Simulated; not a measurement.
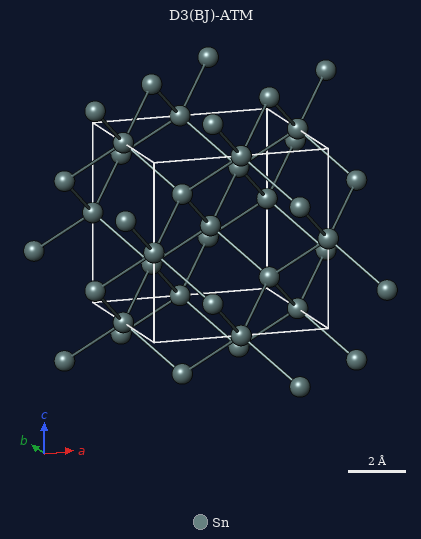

Crystalline Sn (set up in Fd-3m), relaxed (cell and atoms) with several dispersion corrections. The picture shows the result with D3(BJ)-ATM. A ball-and-stick model of the conventional cell (4 times the calculation's cell), seen slightly off an axis. Lengths and directions refer to the drawn axes.

Computed with an electronic-structure code: r2SCAN, built-in PAW. (plane-wave cutoff 500 eV; k-point mesh 7 × 7 × 7; occupations fermi-dirac; smearing width 0.05 eV; no spin polarisation; cell and atoms relaxed; force threshold 0.01 eV/Å)

| dispersion correction | volume (Å³/atom) | a (Å) |
| --- | --- | --- |
| D3(BJ)-ATM | 34.980 | 6.541 |
| none | 35.413 | 6.568 |
| D3(BJ) | 34.905 | 6.536 |
| D4 | ? | ? |
| rVV10 | 34.868 | 6.534 |

> Estimate the missing row from the others, and compare with the calculation.

With D4 the volume falls between D3(BJ)-ATM (34.980) and none (35.413). The calculation gives 35.038 Å³/atom (a = 6.544 Å). In order of volume: rVV10 < D3(BJ) < D3(BJ)-ATM < D4 < none; the spread is 1.6 %.

Whether another phase lies lower wasn't checked.

Run times: 5 timed runs behind this (inputs of 2 atoms) took 10 to 18 s of wall time each (median 10 s), on 2 threads of Arm Neoverse V2. For example: r2SCAN cell relaxation, 10 s; r2SCAN+D3(BJ) cell relaxation, 10 s; r2SCAN+D4 cell relaxation, 10 s. This isn't a like-for-like benchmark. The hosts were shared, and the program was a development build.
